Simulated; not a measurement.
PbIF. A set of calculations on one system.

Space group P4/nmm.

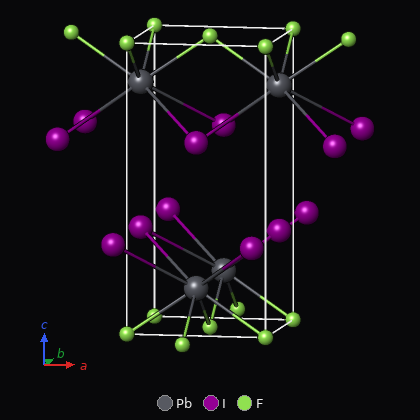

The conventional cell.

```xyz
6
Lattice="4.2374 0.0000 0.0000 0.0000 4.2374 0.0000 0.0000 0.0000 8.8000" Properties=species:S:1:pos:R:3 pbc="T T T"
Pb    2.1187    0.0000    1.4425
Pb    0.0000    2.1187    7.3575
I     2.1187    0.0000    5.8341
I     0.0000    2.1187    2.9659
F     0.0000    0.0000    0.0000
F     2.1187    2.1187    0.0000
```

Level of theory: DFT r2SCAN, scalar-relativistic, plane waves, PAW.

Core electrons are frozen (PAW), so the maps are meaningful between the atoms, not at the nuclei.

### 1. Bonding charge

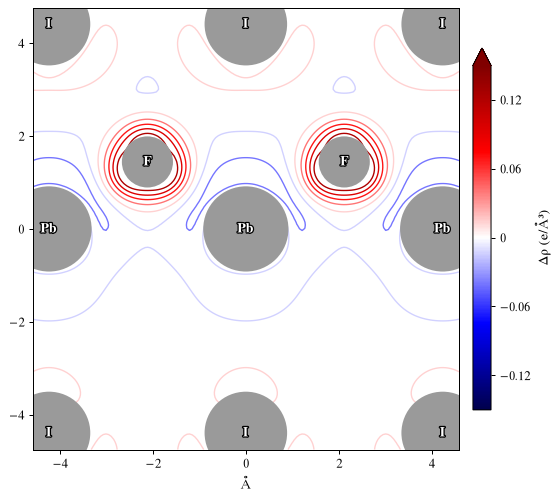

Density of the crystal less the sum of free-atom densities: a map on the (010) plane of the conventional cell, with grey discs over the atomic cores. Cores are masked to 0.9 Å (Pb), 0.9 Å (I) and 0.6 Å (F).

**Read the map: where is density gained and where lost?**

F–Pb (2.56 Å): Δρ is −0.03 e/Å³ at the midpoint, so little or no bond charge builds up halfway. I–Pb (3.36 Å): Δρ is +0.015 e/Å³ at the midpoint, so little or no bond charge builds up halfway (this contact isn't in the plane drawn). Over the whole cell, outside the masked cores, the largest gain lies at the edge of the masked core of F, and the largest loss, 0.06 e/Å³, lies 1.1 Å from a lead nucleus and 1.8 Å from a fluorine one. In all about 0.22 e an atom is rearranged against the free atoms. Bader charges: Pb +1.37, I −0.56 and F −0.81 e.

### 2. States by energy

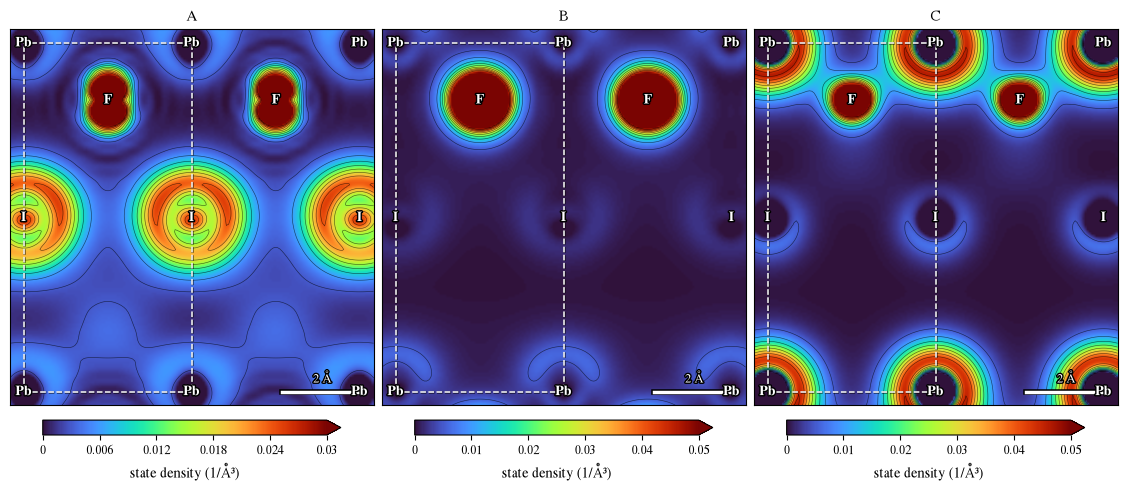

PbIF: densities of the states in three energy windows, on the (100) plane of the conventional cell.

**Match the panels to the energy ranges (zero at the valence-band maximum): −7.9 to −6.5 eV, −5.2 to −3.4 eV and −3.4 to −1.7 eV.**

Panel A: −3.4 to −1.7 eV, the middle third of the upper valence band, mainly I 5p (70 %), F 2p (15 %) and Pb 6p (10 %).
Panel B: −5.2 to −3.4 eV, the lower third of the upper valence band, mainly F 2p (80 %) and Pb 6p (10 %).
Panel C: −7.9 to −6.5 eV, a separate group of bands, mainly Pb 6s (70 %) and F 2p (20 %).
The characters are Löwdin shares on a minimal set of atomic orbitals.

### 3. Taking out a sublattice

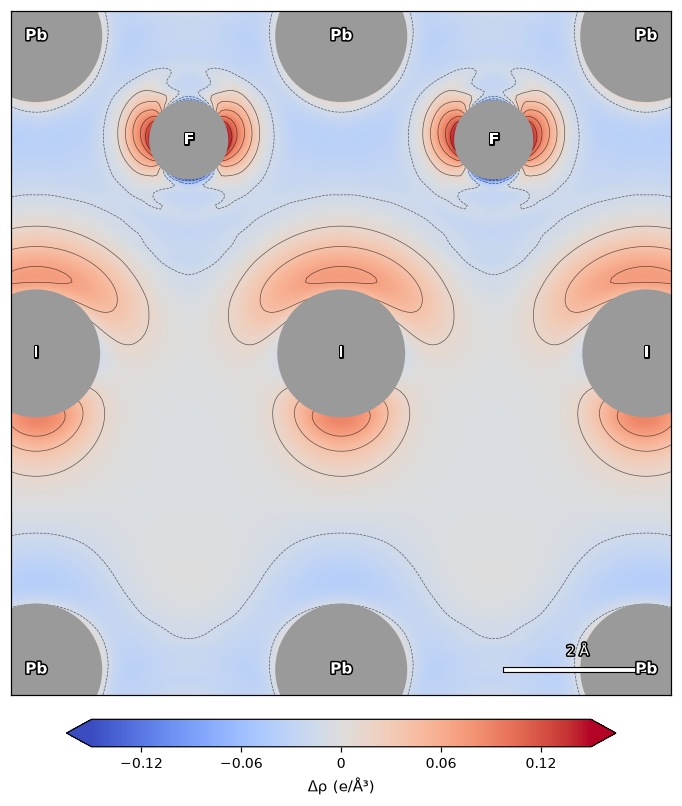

Density of the crystal less the densities of its Pb sublattice and of the rest (I and F), each computed alone with the atoms in place (the rest with spin, the Pb sublattice without): a map on the (010) plane of the conventional cell, with grey discs over the atomic cores. Cores are masked to 0.9 Å (Pb), 0.9 Å (I) and 0.6 Å (F).

**What does the difference density show?**

Over the whole cell, outside the masked cores, the largest gain lies at the edge of the masked core of F, and the largest loss lies at the edge of the masked core of F. About 0.7 e is rearranged for each Pb atom. By Bader's partition Pb carries +1.37 e, so it gives electrons to the rest.

**How much energy binds the Pb sublattice to the rest, with both frozen?**

E(crystal) − E(Pb sublattice) − E(rest) is −7.5 eV for each Pb atom (negative: bound). The references are the frozen sublattices, not the elements, so this isn't a formation energy. A moment in a sublattice run without spin would make it less negative.

### 4. Doping

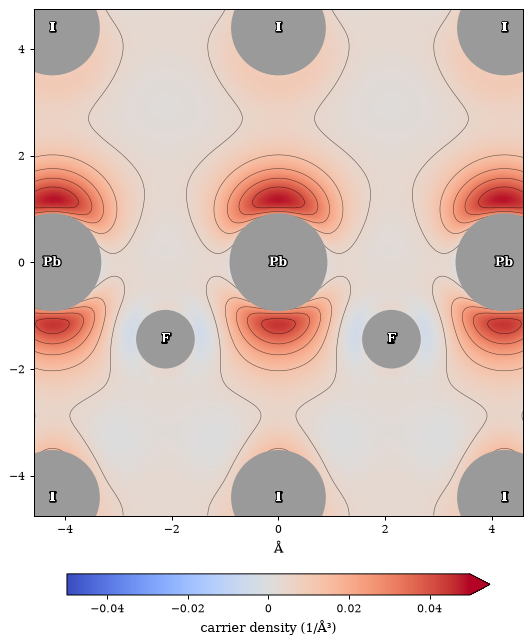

Where the extra electron sits when 0.1 electron is added to the 6-atom cell of the calculation (uniform compensating background, atoms fixed); the change of density for each carrier, counted positive where the carrier is: a map on the (100) plane of the conventional cell, with grey discs over the atomic cores. Cores are masked to 0.9 Å (Pb), 0.9 Å (I) and 0.6 Å (F).

**Describe the change of density.**

Summed over atomic cells sized by the Bader volumes, the added electron divides as Pb about 45 %, I about 40 % and F about 15 %; the most favoured element is Pb, which fills 30 % of the volume. Over the whole cell, outside the cores, it is densest 1.1 Å from a lead nucleus. The counter-flow of charge adds up to under 0.1 e for each carrier. These are shares of the net change, screening included; the states that take the carrier can be more concentrated.

### 5. Change of volume

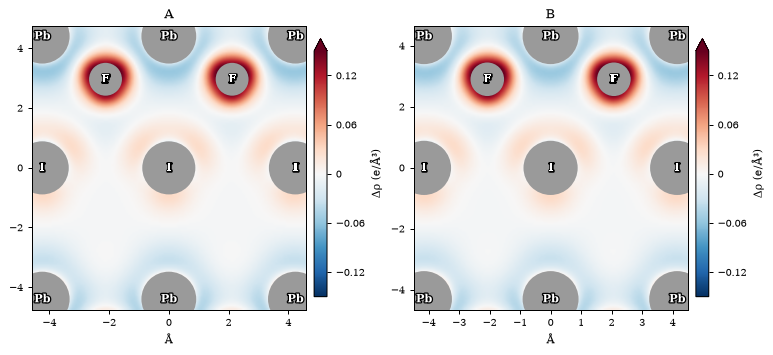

PbIF: deformation density on the (010) plane of the conventional cell at two volumes, with the same fractional coordinates and one colour scale. Grey discs cover the cores. Panel B has 94 % of the volume of panel A.

**How do bonds, bonding charge and pressure respond to this change of volume?**

From A to B, F–Pb goes from 2.56 to 2.51 Å, and Δρ at its midpoint stays at −0.03 e/Å³.
The pressure is 0.5 GPa in A and 4.0 GPa in B.
Bader charges in A: Pb +1.37, I −0.56 and F −0.81 e; in B: Pb +1.36, I −0.55 and F −0.81 e.
The rearranged charge is 0.22 e an atom in A and 0.21 e in B.

### 6. Putting it together

Charge passes from Pb (Pauling electronegativity 2.33, the largest loss an atom) to F (3.98, the largest gain), the direction that the scale predicts; the Bader charges fall short of whole formal charges, as they usually do. The electron favours Pb (45 % of it on 30 % of the volume), in line with the bottom of the conduction band, which is mainly Pb 6p. A carrier enters the states at the band edge, and screening then spreads part of it over the cell. The two pressures give a mean stiffness −ΔP/Δln V of about 58 GPa over this range, with the atoms held at their fractional positions.

Cost: 6 timed runs behind this (inputs of 2 to 6 atoms) took 17 to 99 s of wall time each (median 50 s), on 2 threads of Arm Neoverse N1. Launch command: `dft run input.yaml --threads 2 --pin off --max-ram 4096MiB --backend cpu --events-out ev --progress --plain --runs-dir out`. The hosts were shared, and the program was a development build.
